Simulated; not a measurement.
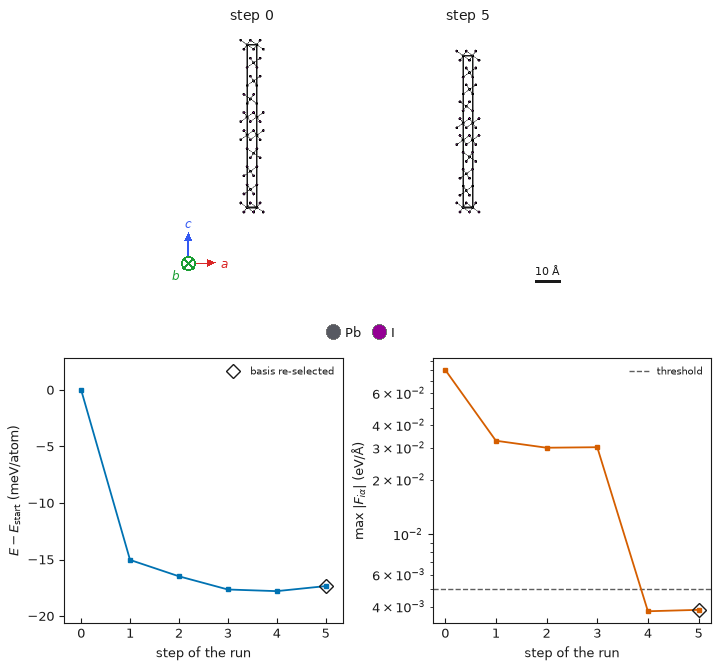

First and last geometry of a relaxation of a crystal of PbI2 (set up in R-3m), with the history of the run. A ball-and-stick model of the conventional cell (3 times the calculation's cell), seen along the b axis. Lengths and directions refer to the drawn axes.

These are results of an electronic-structure code, DFT PBE+D3(BJ), scalar-relativistic, plane waves, PAW, not measurements.

Input file:
```yaml
crystal:
  lattice:
    - [2.3284540831, 1.3443335917, 22.5225912323]
    - [-2.3284540831, 1.3443335917, 22.5225912323]
    - [0.0, -2.6886671833, 22.5225912323]
  atoms:
    - { symbol: Pb, position: [0.444483, 0.444483, 0.444483] }
    - { symbol: Pb, position: [0.0, 0.0, 0.0] }
    - { symbol: Pb, position: [0.555517, 0.555517, 0.555517] }
    - { symbol: I, position: [0.361232, 0.361232, 0.361232] }
    - { symbol: I, position: [0.638768, 0.638768, 0.638768] }
    - { symbol: I, position: [0.139044, 0.139044, 0.139044] }
    - { symbol: I, position: [0.860956, 0.860956, 0.860956] }
    - { symbol: I, position: [0.250119, 0.250119, 0.250119] }
    - { symbol: I, position: [0.749881, 0.749881, 0.749881] }
basis:
  ecutwfc: 420
kpoints:
  mp_grid: { grid: [9, 9, 9] }
hamiltonian:
  xc: pbe
  dispersion: d3bj
scf:
  occupations: { method: gaussian, width: 0.02 }
output:
  forces: true
  stress: true
  eigenvalues: true
  write_density: true
  write_potential: true
  elf: true
  volumetric_format: npy
relax:
  adjacent_minimum: "off"
  f_tol: 0.005
  max_steps: 80
  cell: { stress_tol: 0.05 }
```

Run as
```bash
dft run input.yaml --threads 1 --pin off --max-ram 3072MiB --backend cpu --events-out ev --progress --plain --runs-dir out
```

Question: Did the run converge, and what did it change?

Answer: It converged. After 4 accepted moves (5 points after the start) the energy has fallen by 17.4 meV per atom. Largest force component: 0.081 eV/Å at the start, 0.0038 eV/Å at the end. Pressure: −1.09 GPa at the start and −0.02 GPa at the end. At 1 point the geometry stayed and the basis and grid were re-selected for the new cell (energy shift of 0.4 meV per atom at most each time). The largest moves relative to the cell, 0.14 Å, are those of I6 and I7. I7 goes along −c. By element the largest moves are I 0.14 Å, Pb 0.01 Å. The volume changes by −10.8 %, with a = b 4.657 → 4.556 Å (−2.2 %), c 67.568 → 63.004 Å (−6.8 %). Some distances before and after: Pb1–I9 3.285 → 3.240 Å, Pb1–I6 3.283 → 3.240 Å. The space group stays R-3m (No. 166). The run took of the order of 19 core-minutes on a shared host.

| step | E − E(0), meV/atom | largest force component, eV/Å | pressure, GPa | volume, Å³/atom | note |
| --- | --- | --- | --- | --- | --- |
| 0 | 0.00 | 0.0807 | -1.09 | 47.000 |  |
| 1 | -15.03 | 0.0328 | -0.41 | 43.387 |  |
| 2 | -16.48 | 0.0300 | 0.33 | 40.846 |  |
| 3 | -17.65 | 0.0302 | 0.11 | 41.915 |  |
| 4 | -17.80 | 0.0038 | -0.01 | 41.946 |  |
| 5 | -17.35 | 0.0038 | -0.02 | 41.946 | same geometry, new basis |
